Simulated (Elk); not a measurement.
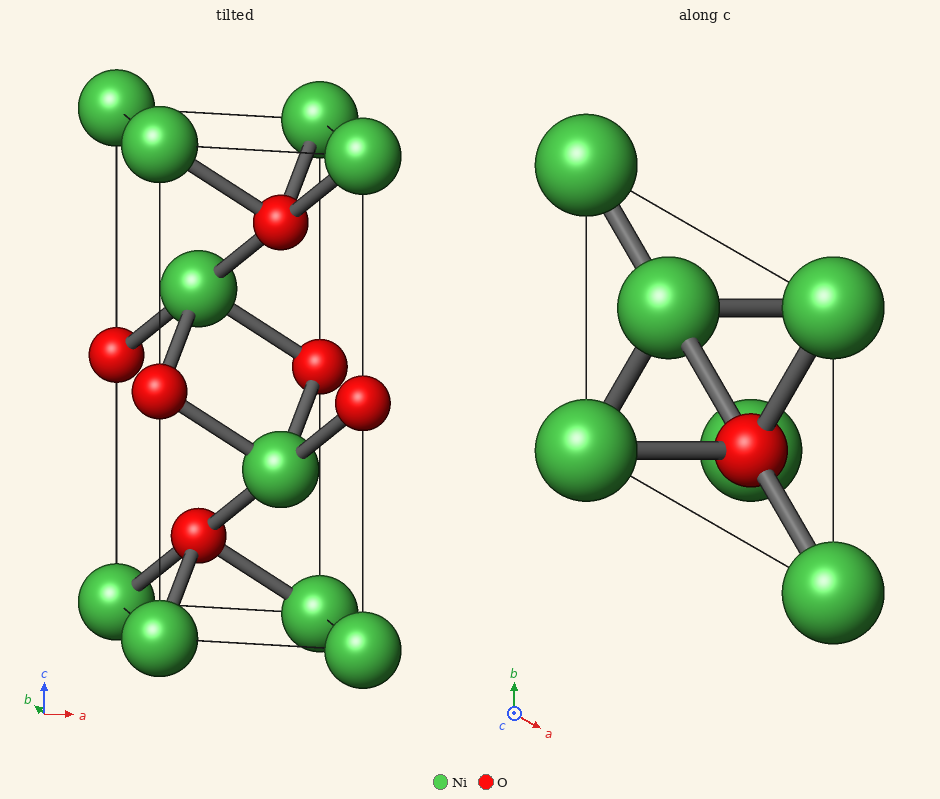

A ball-and-stick picture of a crystal structure, seen slightly off an axis and along the c axis. Atoms at the boundary of the conventional unit cell (the box) are drawn once for each face, edge or corner they touch.

> Formula?

NiO. The cell holds 3 Ni, 3 O, counting shared atoms by their share.

> Give the space group.

R-3m (No. 166), with Ni on 3a and O on 3b.

> What is the topology of the bonding, in broad terms?

The bonds build a three-dimensional framework.

Starting structure: a structure as deposited in the Crystallography Open Database. The cell was then strained or its atoms displaced on purpose. It was run through Elk as a DFT input.

The Elk run behind this (2 atoms in its input) took 11 min of wall time on one thread of Arm Neoverse N1. Command: `OMP_NUM_THREADS=1 elk`. The host was shared with other jobs.
